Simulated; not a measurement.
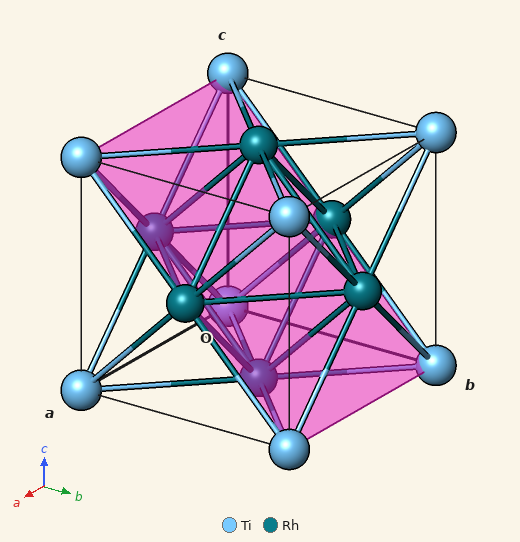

Every member of one family of equally spaced planes, hx + ky + lz = a whole number, that cuts the unit cell is shaded (one member passes through the origin O, touching the cell only at an edge or corner). Crystal: TiRh3, the geometry relaxed with DFT PBE+D3(BJ), scalar-relativistic, plane waves, PAW. The drawing is computed from the coordinates (standard cell, symmetry found to 0.002 Å).

a = 3.807 Å, b = 3.807 Å, c = 3.807 Å, α = 90.00°, β = 90.00°, γ = 90.00°.

Question: Index the planes.

Answer: (0 1 1); the opposite sign names the same planes. The member next to the origin meets the axes a never, b at 1, c at 1.

Question: What is the spacing?

Answer: d = 2.692 Å.

Question: Which atoms of the cell lie in these planes (within 0.03 Å)?

Answer: The Ti atom, 1 of the 3 Rh.

Cost: the PBE+D3(BJ) cell relaxation behind this (4 atoms in its input) took 46 s of wall time on one thread of Arm Neoverse V1, with a peak memory of 0.43 GiB. The host was shared, and the program was a development build.
